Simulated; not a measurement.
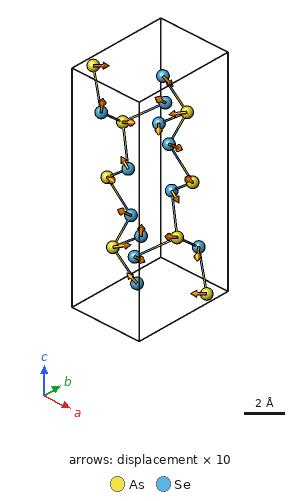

A relaxation of solid As2Se3 (built on the database structure type). The starting structure is drawn; orange arrows show the displacements (the part carried along by the change of the cell is left out), magnified 10 times.

Style: ball-and-stick. Shown: the cell of the calculation, slightly off an axis.

The calculation used DFT, r2SCAN+rVV10, plane waves, PAW.

The input:
```yaml
crystal:
  lattice:
    - [4.0826397254, 0.0, 0.0046593912]
    - [0.0, 9.7103013622, 0.0]
    - [-3.9815434796, 0.0, 12.1796562949]
  atoms:
    - { symbol: As, position: [0.3521278156, 0.1939105586, 0.2607682308] }
    - { symbol: As, position: [0.6478721844, 0.6939105586, 0.2392317692] }
    - { symbol: As, position: [0.6478721844, 0.8060894414, 0.7392317692] }
    - { symbol: As, position: [0.3521278156, 0.3060894414, 0.7607682308] }
    - { symbol: As, position: [0.0901614801, 0.329211951, 0.4877543862] }
    - { symbol: As, position: [0.9098385199, 0.829211951, 0.0122456138] }
    - { symbol: As, position: [0.9098385199, 0.670788049, 0.5122456138] }
    - { symbol: As, position: [0.0901614801, 0.170788049, 0.9877543862] }
    - { symbol: Se, position: [0.8789839356, 0.1129526372, 0.3999750551] }
    - { symbol: Se, position: [0.1210160644, 0.6129526372, 0.1000249449] }
    - { symbol: Se, position: [0.1210160644, 0.8870473628, 0.6000249449] }
    - { symbol: Se, position: [0.8789839356, 0.3870473628, 0.8999750551] }
    - { symbol: Se, position: [0.3258684691, 0.4174393844, 0.343876964] }
    - { symbol: Se, position: [0.6741315309, 0.9174393844, 0.156123036] }
    - { symbol: Se, position: [0.6741315309, 0.5825606156, 0.656123036] }
    - { symbol: Se, position: [0.3258684691, 0.0825606156, 0.843876964] }
    - { symbol: Se, position: [0.5723601815, 0.2998627773, 0.1186070202] }
    - { symbol: Se, position: [0.4276398185, 0.7998627773, 0.3813929798] }
    - { symbol: Se, position: [0.4276398185, 0.7001372227, 0.8813929798] }
    - { symbol: Se, position: [0.5723601815, 0.2001372227, 0.6186070202] }
kpoints:
  mp_grid: { grid: [6, 4, 2] }
hamiltonian:
  xc: r2scan
  dispersion: rvv10
scf:
  occupations: { method: fermi_dirac, width: 0.02 }
relax:
  f_tol: 0.005
  cell: {}
output:
  write_density: true
  write_potential: true
  elf: true
  volumetric_format: npy
```

What happened in the run?

Answer. The largest moves relative to the cell, 0.11 Å, are those of Se13, Se14, Se15 and Se16. Se16 goes along [−3 3 1]. By element the largest moves are Se 0.11 Å, As 0.10 Å. The drawn cell changes as follows: a 4.083 → 4.325 Å (+5.9 %), b 9.710 → 9.996 Å (+2.9 %), c 12.814 → 12.798 Å (−0.1 %), β 108.0° → 109.2°; the volume changes by +8.2 %. Near-neighbour distances that change, for instance: As1–Se17 2.490 → 2.440 Å, As5–Se13 2.481 → 2.437 Å, As5–Se20 2.493 → 2.452 Å, As1–Se9 2.460 → 2.419 Å. Bond angles that change, for instance: Se10–As6–Se19 88.3° → 90.9°, Se15–As3–Se19 91.5° → 94.1°, As4–Se16–As8 95.6° → 98.1°. The space group stays P2_1/c (No. 14). The energy falls by 15.5 meV per atom in 6 accepted moves (8 points after the start). The largest force component goes from 0.33 to 0.0038 eV/Å. Pressure: 0.12 GPa at the start and 0.00 GPa at the end. The line search rejected the trial step at point 4 of the run, counted from 0. At 1 point the geometry stayed and the basis and grid were re-selected for the new cell (energy shift of 0.2 meV per atom at most each time).

The r2SCAN+rVV10 relaxation behind this (20 atoms in its input) took 45 s on one NVIDIA H100 GPU, with 2 threads of AMD EPYC 7R13 (Zen 3). The host was shared with other jobs. The program was a development build.
